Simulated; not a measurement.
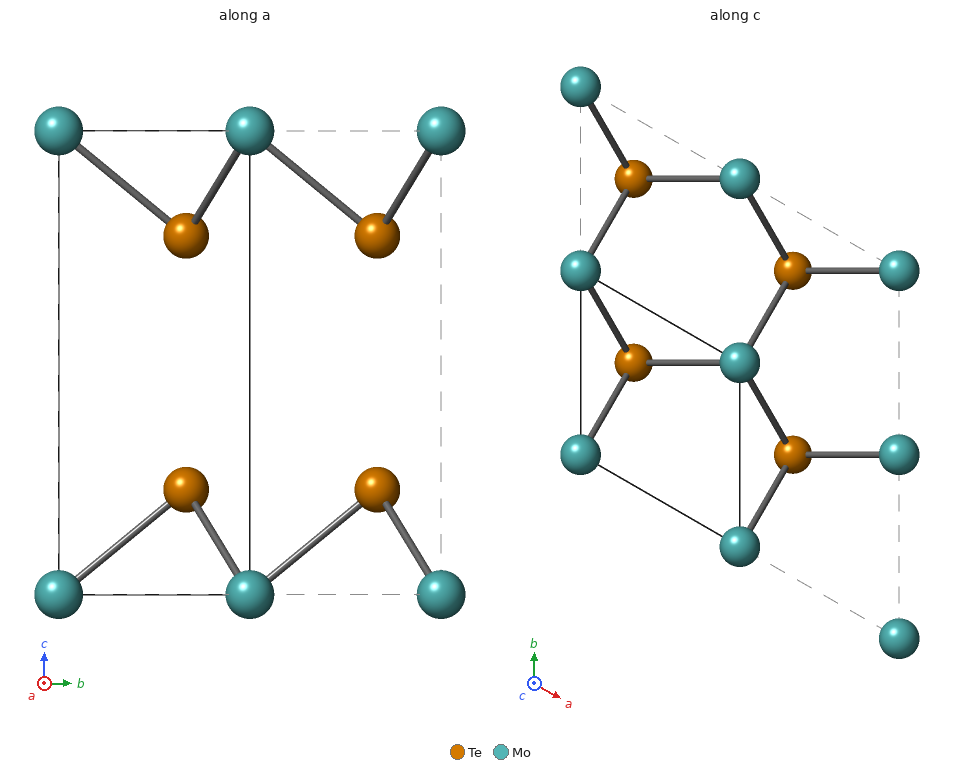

A ball-and-stick rendering, viewed along the a axis and along the c axis. The picture spans 2×2×1 cells, one conventional unit cell being drawn with solid lines.

Te$_{2}$Mo, space group P-6m2 (No. 187), a = 3.68 Å, b = 3.68 Å, c = 7.72 Å, α = 90.00°, β = 90.00°, γ = 120.00°.

The numbers come from an electronic-structure code, DFT, HSE06, plane waves, PAW, using a basis cut at 420 eV, k-grid 6×6×2, no spin polarisation.

Is it conducting or gapped at this level?

A semiconductor at this level, with a gap of 0.94 eV, indirect; the smallest direct gap is 1.14 eV.

How far is the cell from zero pressure?

The computed pressure is -4.5 GPa (stretched: it would shrink). The stress isn't hydrostatic: its largest component is 6.5 GPa in size.

The model was built from a structure listed in the Materials Project. The cell was then strained or its atoms displaced on purpose. It went into a calculation with the program.

At this level of theory the cell isn't at rest (stretched, at -4 GPa), so its distances can differ from those at equilibrium, the more so the softer the solid.

Time and hardware: the HSE06 single point behind this (3 atoms in its input) took 47 s of wall time on 4 threads of Arm Neoverse V1, with a peak memory of 1.5 GiB. The command was `dft run input.yaml --threads 4 --pin off --max-ram 4608MiB --backend cpu --events-out ev --progress --plain --runs-dir out`. The host was shared, and the program was a development build.
